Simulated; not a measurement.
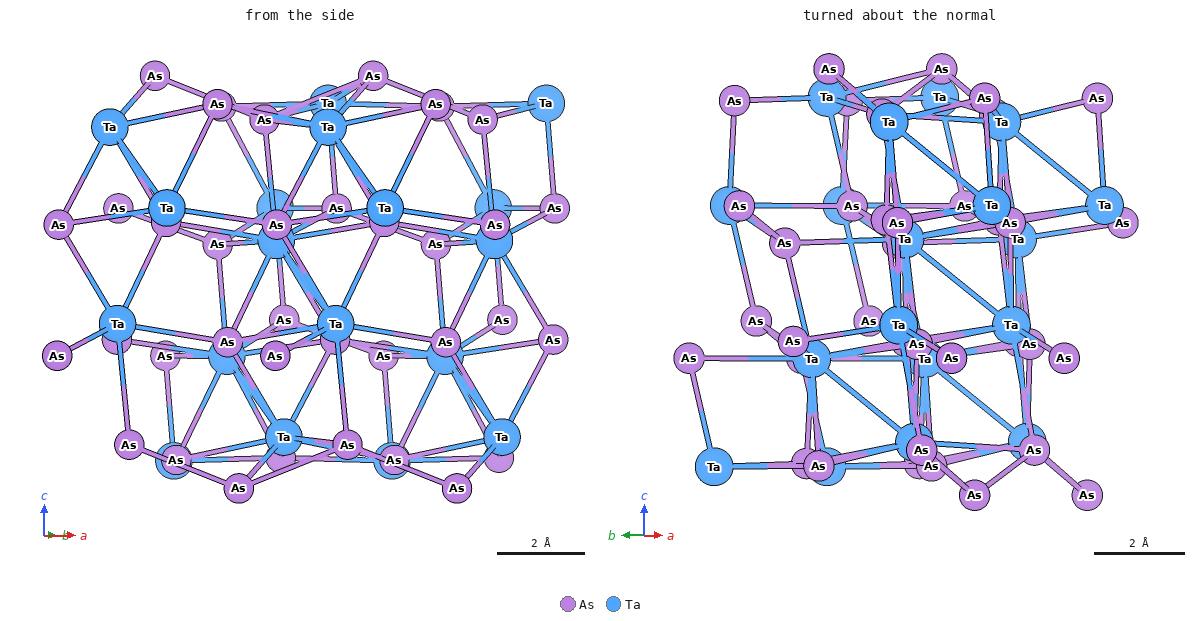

A ball-and-stick picture of a periodic slab, seen from the side and turned about the normal. The surface normal points up in side views; the vacuum is left out. 2×1 cells are drawn in the plane, with atoms at the edges repeated.

The cell holds 8 Ta, 16 As. The slab was cut from bulk TaAs2 (C2/m).

Question: Which elements lie outermost on each side?

Answer: The top face ends in As, the bottom face in As.

Question: Read the thickness off the scale bar.

Answer: About 9 Å from the lowest to the highest atom.

Question: Index the surface.

Answer: (1 1 1).

The calculation: DFT PBE, scalar-relativistic, plane waves, PAW, with plane-wave cutoff 420 eV, Brillouin-zone sampling on a 7×5×1 mesh, Gaussian smearing of 0.1 eV, no spin polarisation.

Question: Predict the work functions of both surfaces.

Answer: 4.78 eV on both faces.

Provenance: a structure listed in the Materials Project, from which, or from its relaxed cell, a slab was cut. The atoms were relaxed in a fixed cell with DFT PBE, scalar-relativistic, plane waves, PAW.

The PBE relaxation behind this (24 atoms in its input) took 19 min on 8 threads of Arm Neoverse V1, with a peak memory of 7.9 GiB. Command: `dft run input.yaml --threads 8 --pin off --max-ram 15360MiB --backend cpu --events-out ev --progress --plain --runs-dir out`. The host was shared, and the program was a development build.
